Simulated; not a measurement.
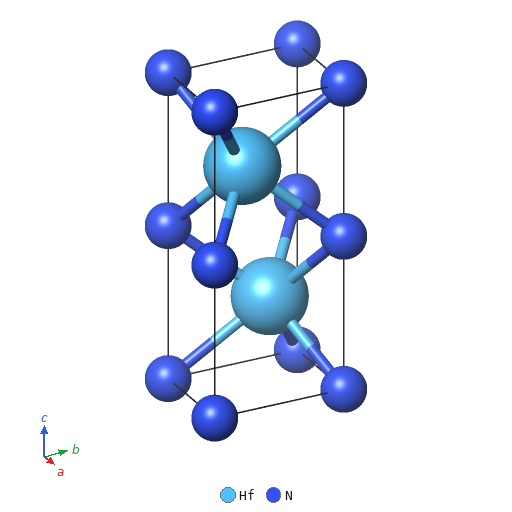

System: HfN, space group P6_3/mmc (No. 194). The picture shows the cell.

The given structure:
```yaml
crystal:
  lattice:
    - [3.14430, 0.00000, 0.00000]
    - [-1.57215, 2.72304, 0.00000]
    - [0.00000, 0.00000, 5.42524]
  atoms:
    - { symbol: Hf, position: [0.66667, 0.33333, 0.75000] }
    - { symbol: Hf, position: [0.33333, 0.66667, 0.25000] }
    - { symbol: N, position: [0.00000, 0.00000, 0.00000] }
    - { symbol: N, position: [0.00000, 0.00000, 0.50000] }
```

Calculation: all atoms of one element of a crystal moved along a line, all else fixed, by plane-wave density functional theory with PAW datasets, free energies less that of the undisturbed cell; scalar-relativistic. Level: r2SCAN, no spin polarisation.

wave cutoff 500 eV; k mesh 18×18×10; occupations Gaussian; smearing width 0.15 eV; k shift (0, 0, 0) (mesh steps); start relaxed; moved element Hf; direction (−0.5, −0.866, 0) (Cartesian unit vector).

Describe the result: the energy change and force along the direction (sum over moved atoms) against displacement. The displacement takes the values −0.300, −0.150, 0.000, 0.225 Å.

The energy rises on both sides of the starting structure, which is therefore the lowest of these points. The energy change is 0.8912 eV/cell at displacement −0.300 Å and 0.4907 eV/cell at 0.225 Å; the lowest computed point is at displacement 0.000 Å (0.0000 eV/cell), and no other minimum shows. The force along the direction (sum over moved atoms) falls from 6.2 eV/Å at displacement −0.300 Å to −4.5 eV/Å at 0.225 Å, and changes sign near 0.00 Å.

```
displacement (Å)  energy change (eV/cell)  force along the direction (sum over moved atoms) (eV/Å)
          -0.300                   0.8912                                                      6.2
          -0.150                   0.2157                                                      2.9
           0.000                   0.0000                                                      0.0
           0.225                   0.4907                                                     -4.5
```

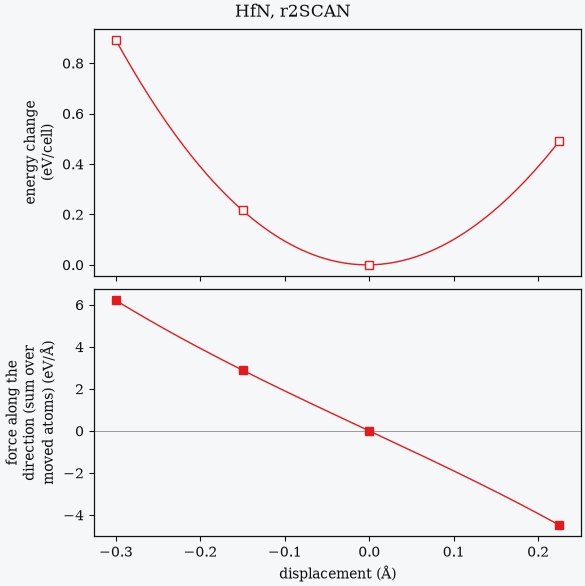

Run times: 4 of the runs behind this (r2SCAN single point; inputs of 4 atoms) took 18 s to 2.7 min of wall time each, on 1 to 2 threads of Intel Xeon Platinum 8259CL (Skylake/Cascade Lake) or virtual AMD Turin (Zen 5). Launch command of the longest: `dft run input.yaml --threads 1 --pin off --max-ram 2560MiB --backend cpu --events-out ev --progress --plain --runs-dir out`. The hosts were shared, and the program was a development build.
